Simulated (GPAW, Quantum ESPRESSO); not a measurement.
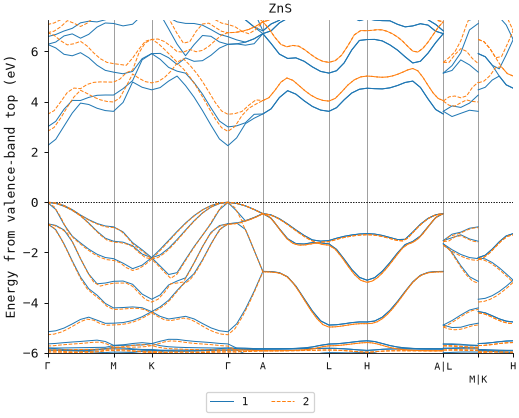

Band structures of wurtzite ZnS, space group P6_3mc, 4 atoms in the cell (a = 3.811 Å, c = 6.234 Å (hexagonal axes)), by two methods on the same cell. Each is counted from its own valence-band top.

Question: Which curve is which? The methods: PBE (Quantum ESPRESSO), r2SCAN (GPAW).

Answer: 1 is PBE (Quantum ESPRESSO); 2 is r2SCAN (GPAW). PBE (Quantum ESPRESSO) gives a gap of 2.25 eV along the path and r2SCAN (GPAW) gives a gap of 2.82 eV along the path.

Settings. PBE (Quantum ESPRESSO): PseudoDojo 0.4.1 SR PBE standard, no spin polarisation, no spin-orbit coupling, 8×8×5 k mesh, 1143 eV cutoff, Fermi-Dirac smearing of 0.05 eV (Quantum ESPRESSO 7.5). r2SCAN (GPAW): GPAW PAW data sets (gpaw-data 1.2.1), no spin polarisation, no spin-orbit coupling, 7×7×4 k mesh, 600 eV cutoff, Fermi-Dirac smearing of 0.05 eV (GPAW 26.7.0).

The two runs differ in program as well. LDA, GGA and most meta-GGA functionals understate gaps. The usual form of ZnS is zincblende, though both occur. r2SCAN (GPAW): the PAW data sets were made with another functional.

Wall times with 4 atoms in the input: PBE band structure in Quantum ESPRESSO, 5.5 min on one thread of Intel Xeon Platinum 8259CL (Skylake/Cascade Lake). The times give a sense of scale. The hosts were shared with other jobs.
